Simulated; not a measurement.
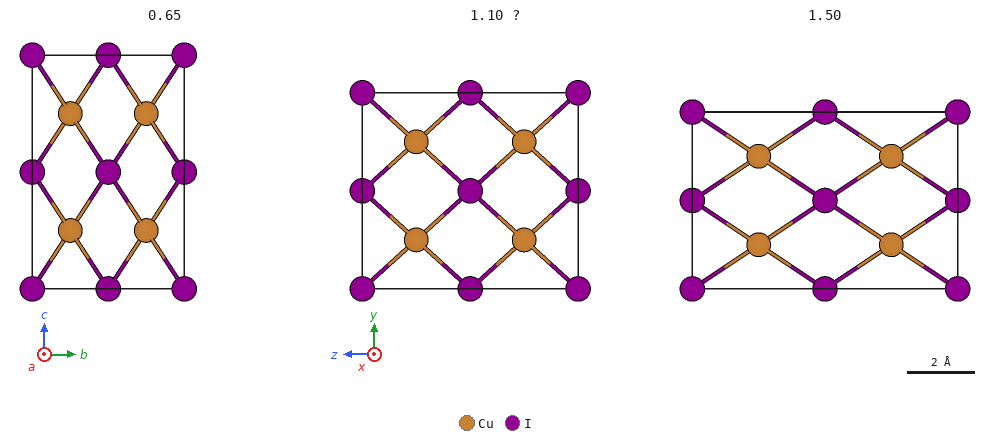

Energy scan for crystalline CuI (F-43m), in which the ratio of the cell's length along z to its lengths across, counted as 1 for the reference, is changed at fixed volume (a tetragonal or Bain path), with the atoms kept at their fractional coordinates. x, y and z are the Cartesian axes of the input. The picture is a ball-and-stick view of the conventional cell (4 times the calculation's cell), seen along the a axis. Lengths and directions refer to the drawn axes.

All numbers below come from an electronic-structure code, DFT r2SCAN, scalar-relativistic, plane waves, PAW. Settings: plane-wave cutoff 500 eV; k-point mesh 8 × 8 × 8; occupations gaussian; smearing width 0.05 eV; no spin polarisation. Energies (free energies at the smearing named) are counted from the cell as listed in its source, which wasn't relaxed.

| axial ratio over its reference value | ΔE (meV/atom) |
| --- | --- |
| 0.650 | 129.7 |
| 0.707 | 89.4 |
| 0.780 | 50.4 |
| 0.850 | 23.6 |
| 0.920 | 6.8 |
| 0.960 | 1.7 |
| 1.000 | 0.0 |
| 1.050 | 2.7 |
| 1.100 | ? |
| 1.200 | 42.9 |
| 1.300 | 95.8 |
| 1.414 | 180.2 |
| 1.500 | 259.7 |

> Fill in the missing row.

A straight line between the two neighbours gives 16.1 meV/atom. A cubic through the four nearest rows (1.000, 1.050, 1.200, 1.300) gives, with Lagrange weights, (−0.3333)(0.0) + (1.0667)(2.7) + (0.3333)(42.9) + (−0.0667)(95.8) = 10.8 meV/atom. The calculation gives 10.7 meV/atom, so the cubic is 0.1 meV/atom too high and the straight line 5.4 meV/atom too high, as the curve bends upwards here.

The whole profile:

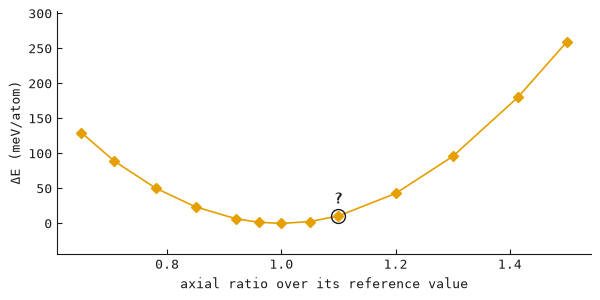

Cost: 13 of the runs behind this (r2SCAN single point; inputs of 2 atoms) took 4.9 to 22 s of wall time each (median 14 s), on one thread of virtual AMD Turin (Zen 5). Launch command: `dft run input.yaml --threads 1 --pin off --max-ram 2560MiB --backend cpu --events-out ev --progress --plain --runs-dir out`. The hosts were shared with other jobs. The program was a development build.
